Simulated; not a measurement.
**Ga$_{16}$SeO$_{23}$ (cell with a defect): density, localisation and related maps**

```
CELL_PARAMETERS angstrom
4.75827 -1.52366 5.64779
6.13871 4.57098 0.00364
-1.38044 6.09464 5.64415
ATOMIC_POSITIONS crystal
Ga 0.85877 0.77350 0.88398
Ga 0.09991 0.59073 0.57976
Ga 0.59502 0.08492 0.08563
Ga 0.34905 0.33546 0.33780
Ga 0.90083 0.41962 0.41016
Ga 0.15380 0.16873 0.16603
Ga 0.65869 0.66472 0.65733
Ga 0.39963 0.92089 0.91326
Ga 0.03897 0.78785 0.17332
Ga 0.29404 0.53067 0.91937
Ga 0.78164 0.03296 0.42143
Ga 0.53336 0.28348 0.66962
Ga 0.70899 0.45505 0.09500
Ga 0.96826 0.24592 0.83971
Ga 0.47245 0.71370 0.32505
Ga 0.25245 0.96411 0.56074
Se 0.95475 0.02674 0.71810
O 0.26378 0.75148 0.49299
O 0.75018 0.25523 0.00346
O 0.48353 0.51785 0.23758
O 0.72185 0.26917 0.47702
O 0.00061 0.99654 0.25757
O 0.50600 0.49293 0.75284
O 0.24205 0.75140 0.99529
O 0.09173 0.56518 0.34623
O 0.34240 0.31756 0.09955
O 0.84437 0.80422 0.58552
O 0.56954 0.07478 0.85784
O 0.65999 0.67488 0.91028
O 0.91106 0.44345 0.64811
O 0.40932 0.93413 0.15263
O 0.16594 0.18990 0.39336
O 0.44759 0.90308 0.67859
O 0.68118 0.65209 0.42674
O 0.18162 0.15535 0.93848
O 0.93024 0.40907 0.17670
O 0.31635 0.34690 0.57148
O 0.56629 0.09409 0.32153
O 0.08057 0.56588 0.82616
O 0.81320 0.83575 0.09375
```

The calculation used DFT PBEsol, scalar-relativistic, plane waves, PAW.

Core electrons are frozen (PAW), and the valence fields are smoothed inside the atomic spheres.

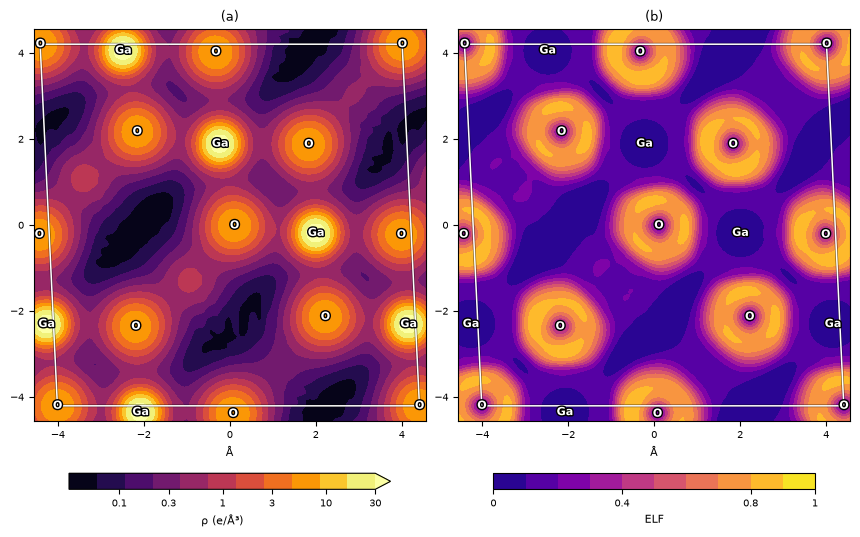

Figure 1. (a) valence electron density; (b) electron localisation function on the (110) plane of the calculation cell.

> Interpret the plot.

- Atoms in the plane: Ga and O.
- Atoms just off the plane (Ga, 0.7 Å away) can leave unmarked features too.
- Ga–O (1.90 Å): ρ at the midpoint is about 0.74 e/Å³; the ELF peaks at about 0.85 in the valence shell of O, 0.6 Å from its nucleus, and is about 0.35 at the midpoint.
- Ga–O (1.93 Å): ρ at the midpoint is about 0.68 e/Å³; the ELF peaks at about 0.85 in the valence shell of O, 0.6 Å from its nucleus, and is about 0.35 at the midpoint.
- Ga–O (2.00 Å): ρ at the midpoint is about 0.61 e/Å³; the ELF peaks at about 0.85 in the valence shell of O, 0.6 Å from its nucleus, and is about 0.30 at the midpoint.
- Between the atoms the lowest density in this plane is 0.03 e/Å³.

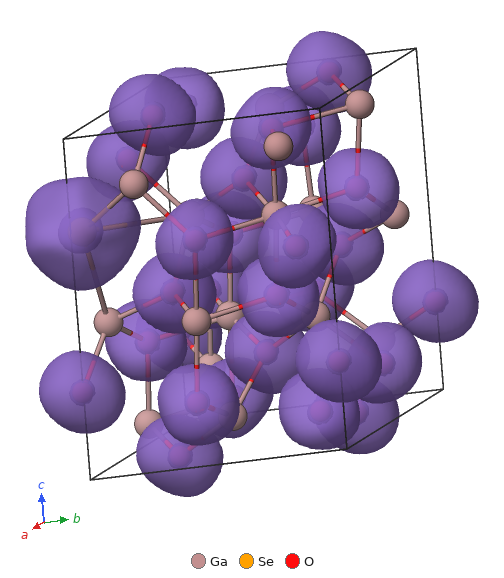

Figure 2. Isosurface of the electron localisation function at 0.6 (purple), seen slightly off an axis. Core shells and regions of very low density are left out. Sticks mark near contacts.

> What do the ELF domains correspond to?

At this value the surface marks out one region on Se in which the atom's valence shell and bonds are merged and 23 regions wrapped around O (the valence shell of each), counted in one cell of 40 atoms. Any copies at cell faces, edges or corners count once. Profiles from the grid: Ga–O (1.80 Å): the ELF peaks at about 0.80 in the valence shell of O, 0.6 Å from its nucleus, and is about 0.45 at the midpoint. Ga–Se (2.25 Å): the ELF is about 0.70 at the midpoint.

> Metal or insulator at this level of theory?

It is gapped, with a Kohn–Sham gap of 2.2 eV on the k-point mesh, an upper bound to the gap of this method.

Timing: the PBEsol relaxation behind this (40 atoms in its input) took 77 s of wall time on 8 threads of AMD EPYC 9B14 (Zen 4), with a peak memory of 2.2 GiB. Command: `dft run input.yaml --threads 8 --pin off --max-ram 16384MiB --backend cpu --events-out ev --progress --plain --runs-dir out`. The host was shared with other jobs. The program was a development build.
